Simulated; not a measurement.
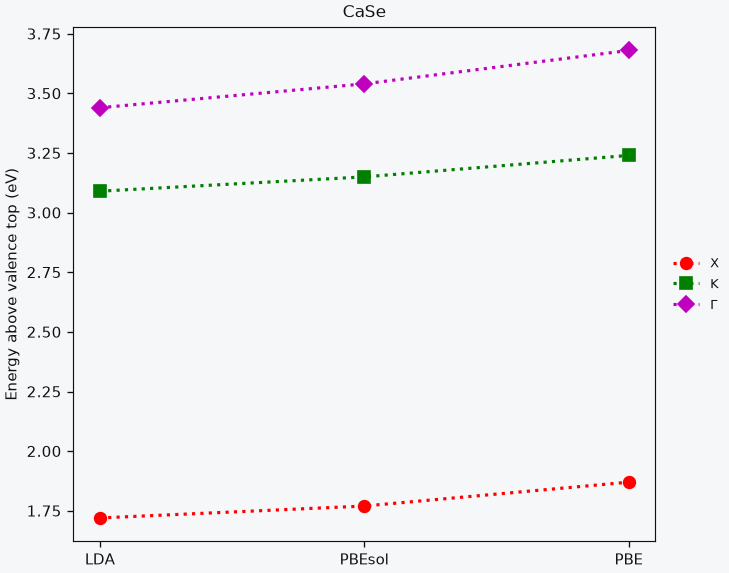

Lowest conduction level at each named k point, counted from the valence-band top at Γ, by several methods on one cell of rocksalt CaSe, space group Fm-3m, 2 atoms in the primitive cell, volume scaled by a factor 0.94; cubic a = 5.791 Å. All runs are without spin-orbit coupling and carry no moments. The cell is at 5 GPa in PBE.

| method | program | X (eV) | K (eV) | Γ (eV) |
| --- | --- | --- | --- | --- |
| LDA | unnamed code | 1.72 | 3.09 | 3.44 |
| PBEsol | unnamed code | 1.77 | 3.15 | 3.54 |
| PBE | unnamed code | 1.87 | 3.24 | 3.68 |

One method is left out: r2SCAN. Predict its row. It was run as: r2SCAN, built-in PAW, 8×8×8 k mesh, 500 eV cutoff, Fermi-Dirac smearing of 0.05 eV.

A meta-GGA of this kind opens the gap over the LDA and GGA values shown, the highest of which is 1.87 eV (PBE) at X. r2SCAN gives 2.33 eV at X, 3.74 eV at K and 4.19 eV at Γ, which is +0.46 eV from PBE at X.

Does r2SCAN shift these levels rigidly from PBE?

The shifts are +0.46 eV at X, +0.50 eV at K and +0.51 eV at Γ, and at points that aren't plotted +0.61 eV (L) and +0.54 eV (W): over the named points that both runs hold, a spread of 0.15 eV on a mean of 0.52 eV, so one shift describes them only roughly.

How do the methods rank at X?

From low to high: LDA 1.72, PBEsol 1.77, PBE 1.87, r2SCAN 2.33 eV.

Settings. LDA: built-in PAW, 8×8×8 k mesh, 420 eV cutoff, Fermi-Dirac smearing of 0.05 eV. PBEsol: built-in PAW, 8×8×8 k mesh, 420 eV cutoff, Fermi-Dirac smearing of 0.05 eV. PBE: built-in PAW, 8×8×8 k mesh, 420 eV cutoff, Fermi-Dirac smearing of 0.05 eV.

Spin-orbit coupling is left out, which matters for Se. LDA, GGA and most meta-GGA functionals understate gaps. LDA, PBEsol and r2SCAN: the PAW data sets were made with another functional.

Wall-clock times with 2 atoms in the input: PBEsol single point, 0.55 s on 2 threads; r2SCAN single point, 1.1 s on 2 threads; PBE single point, 1.4 s on one thread; LDA single point, 2.1 s on one thread. They ran on Intel Xeon 6975P-C (Granite Rapids) or Intel Xeon at 2.3 GHz. Launch command of the longest: `dft run input.yaml --threads 1 --pin off --max-ram 3584MiB --backend cpu --events-out ev --progress --plain --runs-dir out`. This isn't a like-for-like benchmark. The hosts were shared, and the program was a development build.
